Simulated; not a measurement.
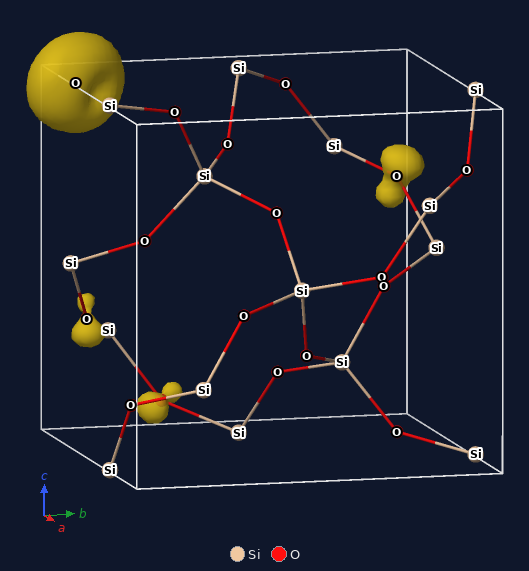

Si$_{8}$O$_{17}$ (cell with a defect). Isosurface of the spin density at +0.1 e/Å³ (yellow), seen slightly off an axis. Sticks mark near contacts.

PAW files of the earlier set (soft_1); spin-polarised.

Level of theory: DFT PBE-D3(BJ), scalar-relativistic, plane waves, PAW.

The density is the valence pseudo-density of a PAW calculation; it isn't the true density close to the nuclei.

```xyz
25
Lattice="-4.9028 -4.9028 0.0000 4.9028 -4.9028 0.0000 0.0000 0.0000 6.7782" Properties=species:S:1:pos:R:3 pbc="T T T"
Si    1.5350   -3.2990    6.7733
Si   -4.0047   -5.7963    1.7864
Si   -1.4519   -6.3934    3.3219
Si   -0.9394   -8.8120    5.0280
O     1.2489   -4.2935    1.2442
O    -3.0237   -6.0836    3.0492
O    -0.9524   -5.5631    4.6229
O     3.0652   -3.3984    6.2702
O    -1.2308   -7.9669    3.6690
O    -0.6392   -6.0149    1.9627
O     1.3537   -1.7651    0.4926
O     0.5578   -3.6347    5.5281
Si   -3.4325   -3.4703    0.0239
Si    0.9364   -5.8455    1.6011
Si    3.2660   -6.4896    3.4522
Si   -0.9731   -4.0401    5.1815
O    -3.9564   -4.2290    1.3657
O     1.7569   -6.2575    2.9354
O     3.6114   -5.4515    4.6439
O    -1.9145   -3.9670    6.5027
O    -1.5290   -3.1027    3.9810
O    -0.5939   -1.3168    2.2522
O     1.3552   -6.7712    0.3268
O     0.6164   -8.6978    5.4573
O    -0.9421   -1.2852    6.6828
```

Question: Describe the spin distribution.

Answer: The largest spin moments sit on O: +1.6 μB in one cell of 25 atoms, with smaller moments on other sites: O (up to +0.10 μB): a single local moment. The cell of the calculation (25 atoms) carries 2.0 μB of net spin moment.

Time and hardware: the PBE-D3(BJ) relaxation behind this (25 atoms in its input) took 28 s on one thread of AMD EPYC 9R45 (Zen 5), with a peak memory of 0.51 GiB. Command: `dft run input.yaml --threads 1 --pin off --max-ram 3072MiB --backend cpu --events-out ev --progress --plain --runs-dir out`. The host was shared with other jobs. The program was a development build.
